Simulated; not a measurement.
System: TiPd, space group Pm-3m (No. 221).

Structure:
```yaml
crystal:
  lattice:
    - [3.15539, 0.00000, 0.00000]
    - [0.00000, 3.15539, 0.00000]
    - [0.00000, 0.00000, 3.15539]
  atoms:
    - { symbol: Ti, position: [0.50000, 0.50000, 0.50000] }
    - { symbol: Pd, position: [0.00000, 0.00000, 0.00000] }
```

One of the inputs:
```
crystal:
  lattice:
    - [3.155390469, 0.0, 0.0]
    - [0.0, 3.155390469, 0.0]
    - [0.0, 0.0, 3.155390469]
  atoms:
    - { symbol: Ti, position: [0.5, 0.5, 0.5] }
    - { symbol: Pd, position: [0.0, 0.0, 0.0] }
basis:
  ecutwfc: 500
kpoints:
  mp_grid: { grid: [16, 16, 16] }
hamiltonian:
  xc: r2scan
scf:
  occupations: { method: gaussian, width: 0.1 }
output:
  forces: true
  stress: true
  eigenvalues: true
```

Command:
```bash
dft run input.yaml --threads 1 --pin off --max-ram 2560MiB --backend cpu --events-out ev --progress --plain --runs-dir out
```

Method: energy, stress and cell of a relaxed crystal along a series of strains, atoms and what the cell freedom names relaxed within the symmetry; stress is positive in compression; plane waves with PAW datasets, Γ-centred k mesh; energies extrapolated to zero smearing. Level: r2SCAN, no spin polarisation.

```
       setting                              value
   wave cutoff                             500 eV
        k mesh                           16×16×16
   occupations                           Gaussian
smearing width                             0.1 eV
   strain kind  stretch along c with a and b held
  cell freedom        cell held, only c stretched
```

Predict the energy change and stress zz against strain. The strain takes the values −4.5, −3.0, −1.5, 0.0, 1.5, 3.0, 4.5 %.

The energy rises on both sides of the starting structure, which is therefore the lowest of these points. The energy change is 13.44 meV/atom at strain −4.5 % and 14.94 meV/atom at 4.5 %; the lowest computed point is at strain 0.0 % (0.00 meV/atom), in a single well. The stress zz falls from 6.57 GPa at strain −4.5 % to −6.28 GPa at 4.5 %, and changes sign near 0.0 %. The solid is metallic at every point.

```tsv
strain (%)	energy change (meV/atom)	stress zz (GPa)
-4.5	13.44	6.57
-3.0	5.85	4.14
-1.5	1.51	2.05
0.0	0.00	0.03
1.5	1.64	-2.20
3.0	6.79	-4.40
4.5	14.94	-6.28
```

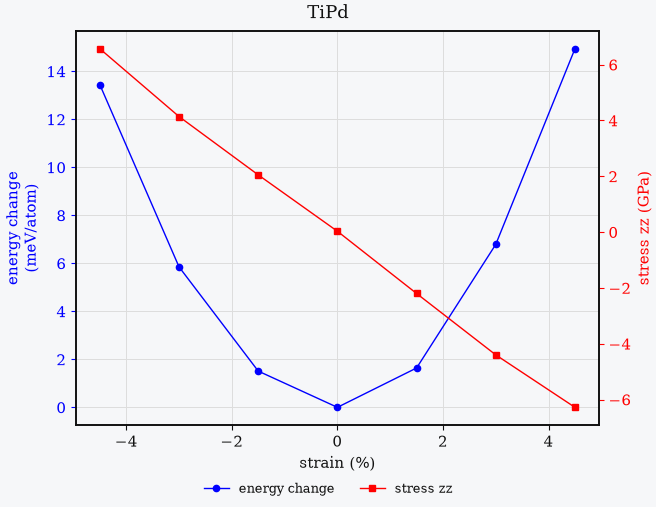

Timing: 7 timed runs behind this (r2SCAN single point; inputs of 2 atoms) needed 11 to 37 s of wall time each (median 26 s), on one thread of Arm Neoverse V1. The hosts were shared with other jobs. The program was a development build.
